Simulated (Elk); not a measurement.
The coordinates of a crystal:

```
Cr
1.0
     3.55135    0.00000    0.00000
     0.00000    3.55135    0.00000
     0.00000    0.00000    3.55135
Cr
4
Direct
  0.00000 0.00000 0.00000
  0.00000 0.50000 0.50000
  0.50000 0.00000 0.50000
  0.50000 0.50000 0.00000
```

Question: Interpret the file: composition, symmetry and coordination.

Answer: The element is chromium. Space group: Fm-3m (No. 225). Lattice: face-centred cubic. The arrangement is known as face-centred cubic (Cu type). The cell holds four atoms. Each Cr has twelve Cr in a cuboctahedral arrangement at 2.51 Å. The bonds build a three-dimensional framework.

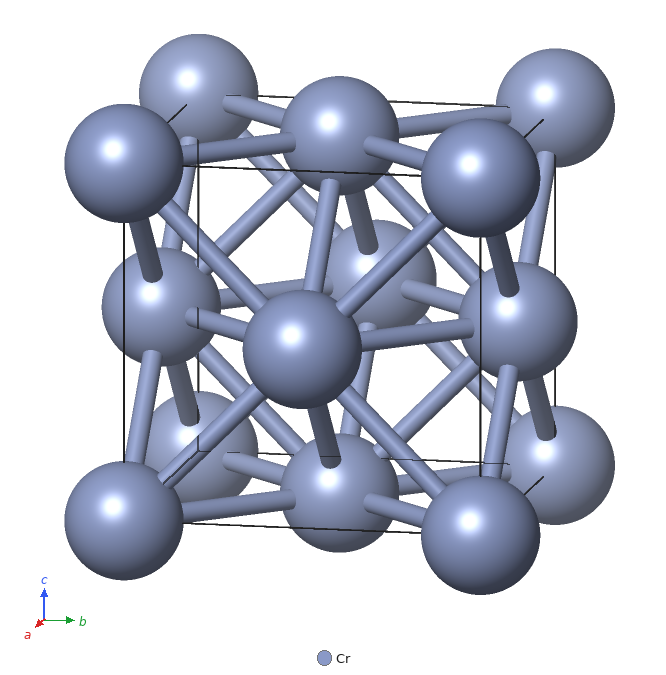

A ball-and-stick rendering, viewed slightly off an axis. The frame is the conventional unit cell; atoms at its boundary are shown with their periodic copies.

Its origin is a structure as deposited in the Crystallography Open Database. The cell was then strained or its atoms displaced on purpose. It was set up as input for a calculation with Elk.

Run time: the Elk run behind this lasted 0.03 s of wall time on one thread (processor not recorded). Command: `OMP_NUM_THREADS=1 elk`.
